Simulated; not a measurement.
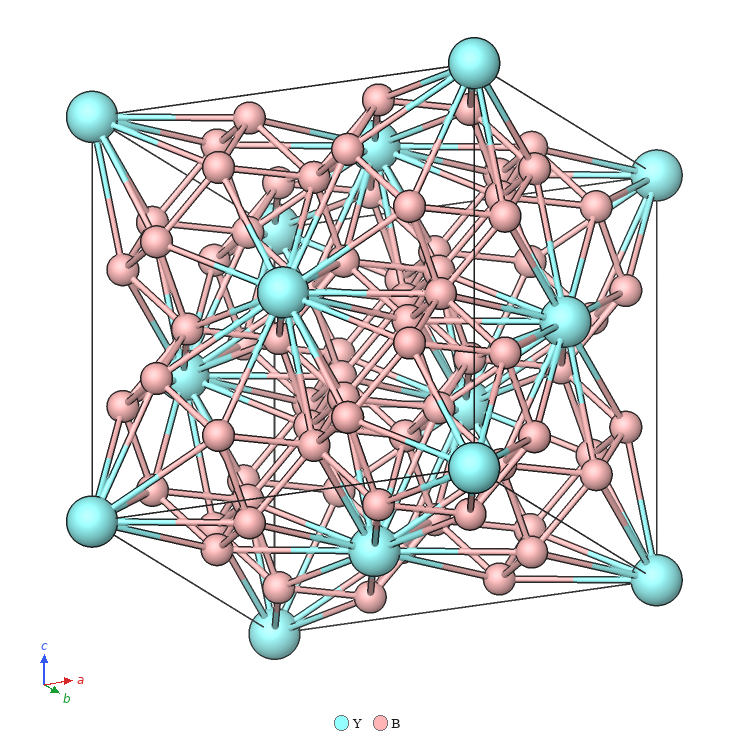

The crystal in a ball-and-stick representation, seen from a general direction. The frame is the conventional unit cell; atoms at its boundary are shown with their periodic copies. Cell: a = 7.492 Å, b = 7.492 Å, c = 7.492 Å, α = 90.00°, β = 90.00°, γ = 90.00°.

Summary of the structure:

The material is YB12. The structure has Fm-3m (No. 225) symmetry and a face-centred cubic lattice. It has 52 atoms to the cell (4 Y, 48 B). Each Y has 24 B at about 2.8 Å. The coordination shell of B holds five B and two Y (about 1.7 to 1.8 Å to B, 2.8 Å to Y). The bonds build a three-dimensional framework.

The cell started as a structure listed in the Materials Project. Earlier steps of the study may have refined or changed the cell and positions. It went into a calculation with the program.

Run time: the run behind this (13 atoms in its input) took 9.8 s on one thread of Arm Neoverse V1. The host was shared with other jobs. The program was a development build.
